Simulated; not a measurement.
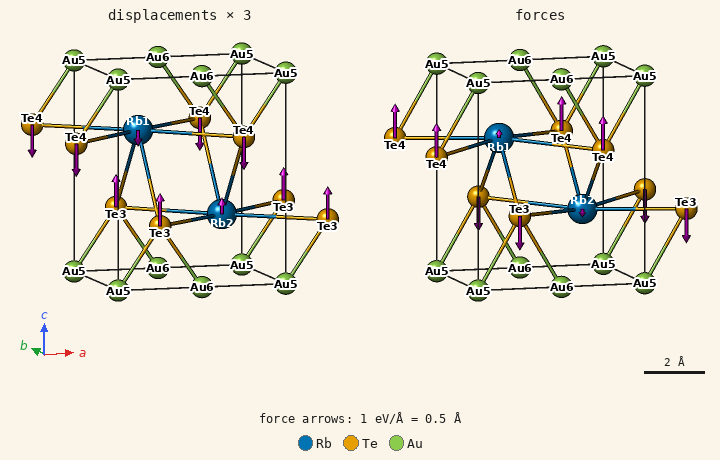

Left: solid RbTeAu (set up in Pmma) in its unrelaxed database cell, with purple arrows for the displacements applied to it (without the part that the change of the cell carries along). Right: the displaced structure with the computed forces. Besides, the cell is strained by +2.3 % along [2 3 0], −1.6 % along c, −1.8 % along [1 −1 0] (volume −1.2 %). A ball-and-stick model of the cell of the calculation, seen slightly off an axis.

Theory: DFT PBE, scalar-relativistic, plane waves, PAW. Settings: plane-wave cutoff 420 eV; k-point mesh 6 × 6 × 4; occupations gaussian; smearing width 0.02 eV; no spin polarisation.

Question: Where do the forces point?

Answer: Atoms are displaced by up to 0.38 Å (root mean square over those that move 0.30 Å) relative to the cell: Rb1 0.19 Å along −c, Te4 0.38 Å along −c. No relaxation follows. It costs 156 meV per atom. The pressure goes from 1.8 to −1.2 GPa. The principal stresses (compression positive) are 2.2 GPa along b, −2.2 GPa along a, −3.7 GPa along c. The largest forces, 2.4 eV/Å, act on Te3 and Te4; on Te3 it points along −c. The forces point straight back along the displacements (cosine −0.98). The gap on the k-mesh: 0.90 eV before, 0.53 eV after. Among the bonded contacts that change: Rb–Te 3.904 → 3.462 to 3.996 Å, Au–Te 2.601 → 2.891 Å. The space group (tolerance 0.01 Å) goes from Pmma (No. 51) to P2/c (No. 13).

Run times: of two timed runs behind this (PBE single point; inputs of 6 atoms), the shorter took 23 s of wall time and the longer 24 s, on one thread (processor not recorded). Launch command: `dft run input.yaml --threads 1 --pin off --max-ram 1331MiB --backend cpu --events-out ev --progress --plain --runs-dir out`. The program was a development build.
